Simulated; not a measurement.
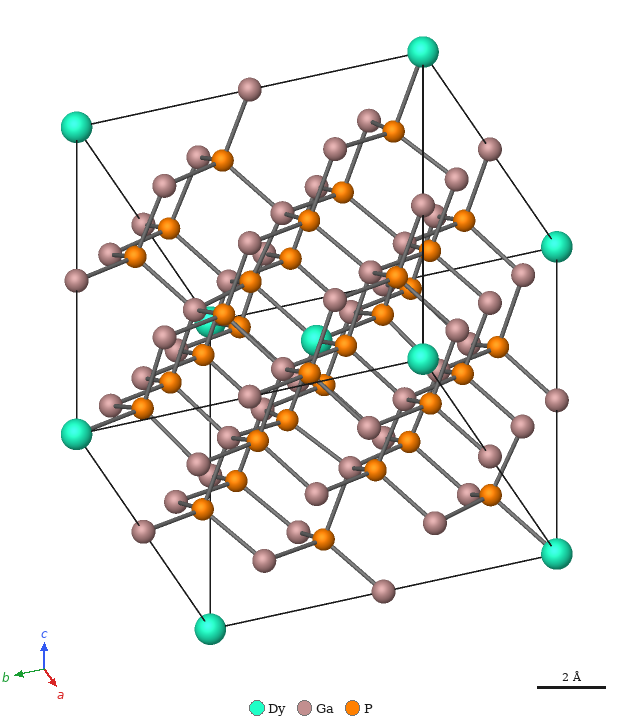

We look at a ball-and-stick model of the crystal from a general direction. Lines trace the edges of the drawn cell (a repeat of the simulation cell). Cell: a = 11.010 Å, b = 11.010 Å, c = 11.010 Å, α = 90.00°, β = 90.00°, γ = 90.00°.

Characterise what is shown.

- Its composition is DyGa15P16.
- Within 0.01 Å the space group is I-43m (No. 217), body-centred cubic.
- In the cell are 2 Dy, 30 Ga, 32 P, which makes 2 formula units.
- The Dy atoms are each bonded to four P in a tetrahedral arrangement at about 2.6 Å. Ga is linked to four P in a tetrahedral arrangement at about 2.4 Å.
- The bonds build a three-dimensional framework.

The initial geometry was a structure listed in the Materials Project, repeated into a supercell with a point defect put in. The atoms were relaxed in a fixed cell with DFT PBE+U, scalar-relativistic, plane waves, PAW.

Timing: the PBE+U relaxation behind this (32 atoms in its input) took 3.3 min (wall time) on 8 threads of Intel Xeon at 2.7 GHz, with a peak memory of 4.4 GiB. The host was shared with other jobs. The program was a development build.
